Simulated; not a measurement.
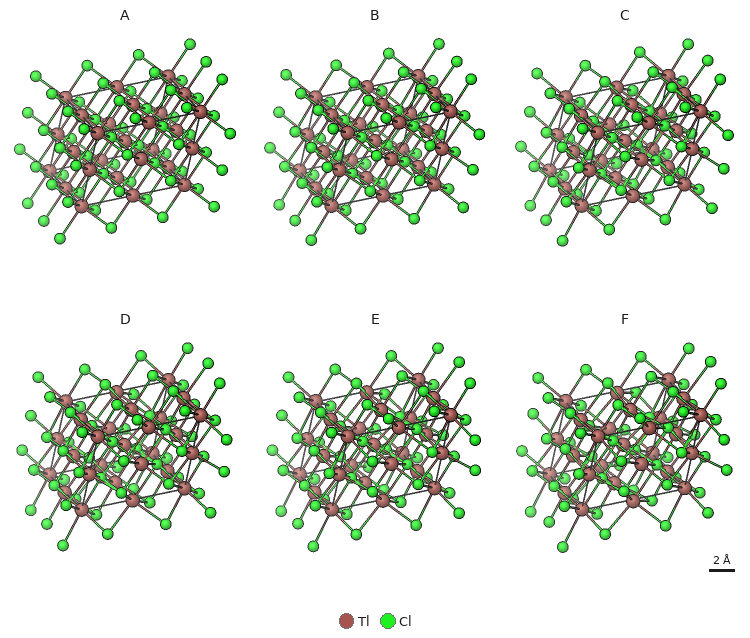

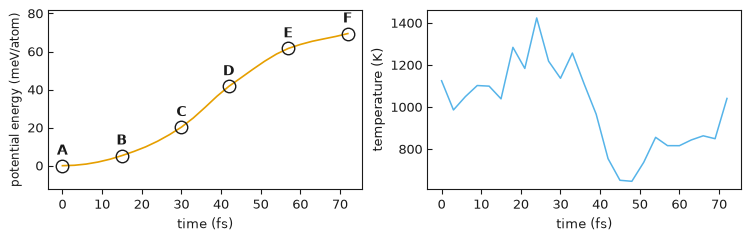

First-principles dynamics of a 16-atom cell of TlCl (set up in Fm-3m), 72 fs long. Frames (A at 0 fs, B at 15 fs, C at 30 fs, D at 42 fs, E at 57 fs, F at 72 fs) and the history of the run. The picture is a ball-and-stick view of the reduced simulation cell, seen slightly off an axis. Bonds to atoms that aren't drawn are left out. Lengths and directions refer to the drawn axes.

Method: DFT PBEsol, scalar-relativistic, plane waves, PAW. Run with plane-wave cutoff 420 eV; k-point mesh 2 × 2 × 2; Fermi-Dirac smearing 0.103 eV; volume 1.04 times that of the relaxed crystal; Langevin thermostat (NVT); set temperature 1200 K; time step 3 fs; friction 0.02 per fs.

The input:
```yaml
crystal:
  lattice:
    - [6.5238362661, 0.0, 6.5238362661]
    - [0.0, -6.5238362661, 6.5238362661]
    - [6.5238362661, -6.5238362661, 0.0]
  atoms:
    - { symbol: Tl, position: [0.0, 0.0, 0.5] }
    - { symbol: Tl, position: [0.0, 0.5, 0.5] }
    - { symbol: Tl, position: [0.5, 0.0, 0.5] }
    - { symbol: Tl, position: [0.5, 0.5, 0.5] }
    - { symbol: Tl, position: [0.0, 0.0, 0.0] }
    - { symbol: Tl, position: [0.0, 0.5, 0.0] }
    - { symbol: Tl, position: [0.5, 0.0, 0.0] }
    - { symbol: Tl, position: [0.5, 0.5, 0.0] }
    - { symbol: Cl, position: [0.75, 0.75, 0.25] }
    - { symbol: Cl, position: [0.75, 0.25, 0.25] }
    - { symbol: Cl, position: [0.25, 0.75, 0.25] }
    - { symbol: Cl, position: [0.25, 0.25, 0.25] }
    - { symbol: Cl, position: [0.75, 0.75, 0.75] }
    - { symbol: Cl, position: [0.75, 0.25, 0.75] }
    - { symbol: Cl, position: [0.25, 0.75, 0.75] }
    - { symbol: Cl, position: [0.25, 0.25, 0.75] }
basis:
  ecutwfc: 420
kpoints:
  mp_grid: { grid: [2, 2, 2], shift: [0.5, 0.5, 0.5] }
hamiltonian:
  xc: pbesol
scf:
  occupations: { method: fermi_dirac, width: 0.1034 }
  lower_state_search: "off"
  convergence: { dr2_threshold: 1.0e-07 }
output:
  forces: true
  stress: true
md:
  timestep: 3.0
  n_steps: 24
  ensemble: nvt_langevin
  temperature: 1200.0
  initial_velocities: maxwell_boltzmann
  seed: 17520
  friction: 0.02
```

Command:
```bash
dft run input.yaml --threads 4 --pin off --max-ram 5120MiB --backend cpu --events-out ev --progress --plain --runs-dir out
```

Question: Describe the run.

Answer: Over the second half the temperature averages 842 K (spread ±130 K). The potential energy is still drifting at the end, so the run hasn't reached equilibrium. The potential energy in the second half lies on average 54.9 meV per atom above the first frame. The mean pressure there is −0.1 GPa. Root-mean-square distances from the starting positions over the second half, with the common drift of all atoms taken out: Cl 0.47 Å, Tl 0.13 Å. The run lasts only 72 fs, too short to tell vibration from diffusion.

The run took 3.9 min on 4 threads of Arm Neoverse N1, on a shared host, peak memory 1.4 GiB.
